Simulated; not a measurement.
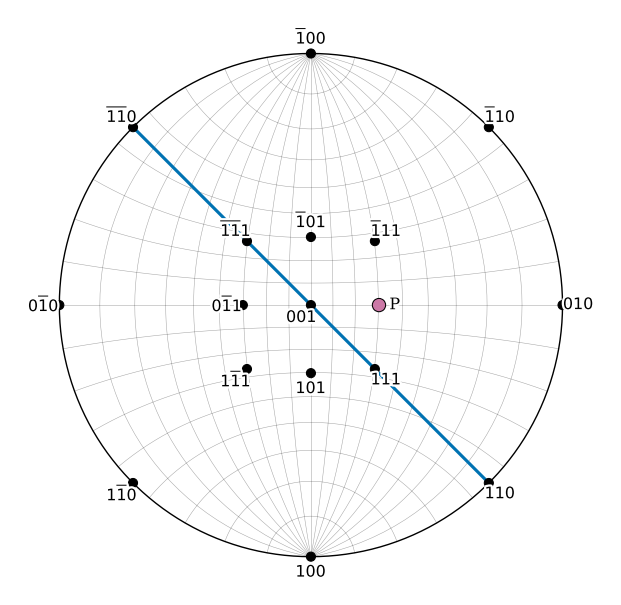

Stereographic projection of plane normals (upper hemisphere) centred on (0 0 1). Crystal: NbO2, coordinates from a relaxation at a target pressure of 20 GPa with DFT PBE, scalar-relativistic, plane waves, PAW. All values are computed from the atomic coordinates in the standard setting (tolerance 0.002 Å).

a = 4.857 Å, b = 4.857 Å, c = 2.835 Å, α = 90.00°, β = 90.00°, γ = 90.00°.

Q: Index the pole marked P.

A: P is (0 1 1), 30.3° from the centre.

Q: Which zone does the coloured great circle trace?

A: The zone [1 −1 0]: its poles satisfy h − k = 0.

Q: What is the angle between the normals of (−1 0 0) and (1 1 1), and what are their d_hkl = 1/|g|?

A: 116.8°; d = 4.857 Å and 2.186 Å.

Time and hardware: the run behind this (6 atoms in its input) needed 44 s on one thread of Intel Xeon Platinum 8259CL (Skylake/Cascade Lake), with a peak memory of 0.52 GiB. The host was shared, and the program was a development build.
